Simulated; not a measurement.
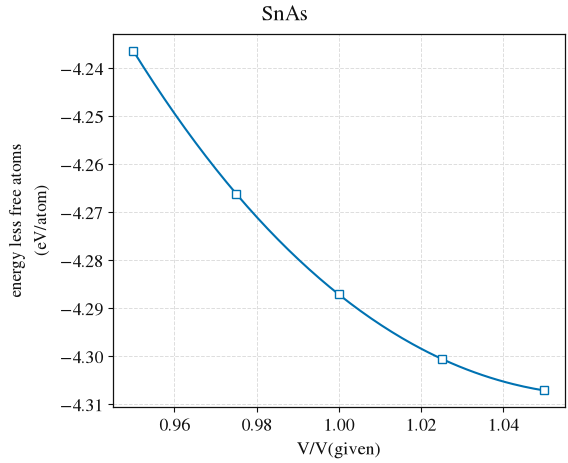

Plotted: energy less free atoms against V/V(given) for SnAs, space group Fm-3m (No. 225).

Structure:
```cif
data_structure
_symmetry_space_group_name_H-M 'P 1'
_symmetry_Int_Tables_number 1
_cell_length_a 4.0171
_cell_length_b 4.0171
_cell_length_c 4.0171
_cell_angle_alpha 60.000
_cell_angle_beta 60.000
_cell_angle_gamma 60.000
_cell_volume 45.84
loop_
_atom_site_label
_atom_site_type_symbol
_atom_site_fract_x
_atom_site_fract_y
_atom_site_fract_z
_atom_site_occupancy
Sn1 Sn 0.00000 0.00000 0.00000 1
As1 As 0.50000 0.50000 0.50000 1
```

Computed with an electronic-structure code: periodic Kohn-Sham DFT of a crystal at fixed atoms, scaled to the stated factor times the given cell; pressure positive in compression, energy less spherical unpolarised free atoms. Level: PBE.

- method: all-electron LAPW
- relativity: scalar
- k mesh: 11×11×11
- occupations: Fermi–Dirac
- smearing width: 0.05 eV
- basis error target: 0.5 (meV/atom)
- nucleus: Gaussian

V(given) is 22.92 Å³/atom.

From this curve and the settings, what does the calculation give for the pressure at the same points?

The pressure falls from 9.670 GPa at V/V(given) 0.950 to 1.014 GPa at 1.050.

```json
{"V/V(given)": "0.950", "pressure (GPa)": "9.670"}
{"V/V(given)": "0.975", "pressure (GPa)": "7.041"}
{"V/V(given)": "1.000", "pressure (GPa)": "4.752"}
{"V/V(given)": "1.025", "pressure (GPa)": "2.756"}
{"V/V(given)": "1.050", "pressure (GPa)": "1.014"}
```

Caveats: the volumes run don't bracket the minimum of the energy, so any equilibrium value is extrapolated.

Timing: 5 timed runs behind this (inputs of 2 atoms) needed 16 to 22 s of wall time each (median 16 s), on one thread (processor not recorded). Launch command: `dft run input.yaml --threads 1 --pin off --max-ram 2048MiB --backend cpu --events-out ev --progress --plain --runs-dir out`. The program was a development build.
